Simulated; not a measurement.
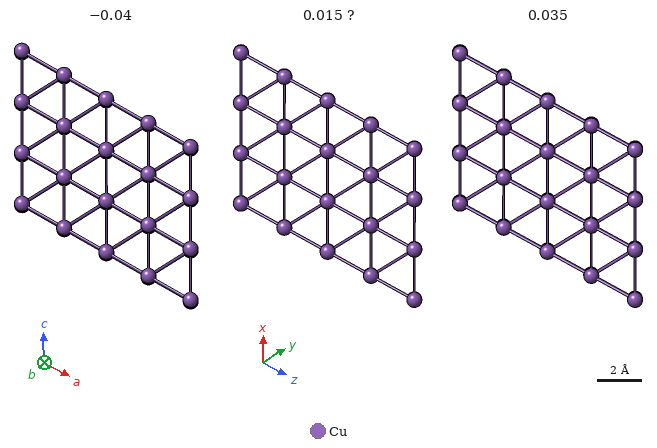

A scan of solid Cu (I4/mmm): the cell is strained in shear in the yz plane, with the atoms kept at their fractional coordinates. x, y and z are the Cartesian axes of the input. A ball-and-stick model of the cell of the calculation, repeated 4 × 3 × 3 with one cell outlined, seen along the b axis.

Level of theory: DFT PBEsol, scalar-relativistic, plane waves, PAW. (plane-wave cutoff 420 eV; k-point mesh 24 × 24 × 24; occupations gaussian; smearing width 0.15 eV; no spin polarisation). Energies (free energies at the smearing named) are counted from the cell as listed in its source, which wasn't relaxed.

```csv
engineering shear strain,E − E(ref) (meV/atom)
−0.040,5.60
−0.020,1.38
0.000,0.00
0.005,0.09
0.010,0.35
0.015,?
0.025,2.17
0.030,3.13
0.035,4.27
```

Question: Estimate the missing energy from the other rows, and compare with the calculation.

Answer: A straight line between the two neighbours gives 0.96 meV/atom. A cubic through the four nearest rows (0.005, 0.010, 0.025, 0.030) gives, with Lagrange weights, (−0.3000)(0.09) + (1.0000)(0.35) + (0.5000)(2.17) + (−0.2000)(3.13) = 0.78 meV/atom. The calculation gives 0.78 meV/atom, so the cubic is right to the digits shown and the straight line 0.18 meV/atom too high, as the curve bends upwards here.

The whole profile:

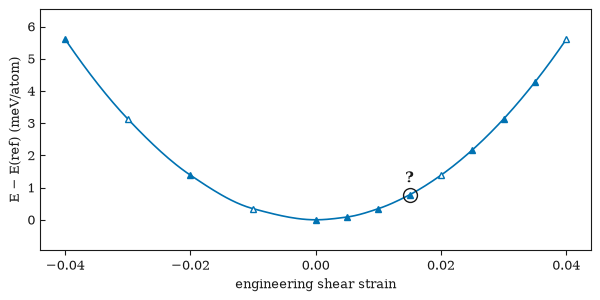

Cost: 9 of the runs behind this (PBEsol single point) took 14 to 23 s of wall time each (median 16 s), on one thread of Arm Neoverse V1 or Intel Xeon 6975P-C (Granite Rapids). Launch command: `dft run input.yaml --threads 1 --pin off --max-ram 2560MiB --backend cpu --events-out ev --progress --plain --runs-dir out`. The hosts were shared with other jobs. The program was a development build.
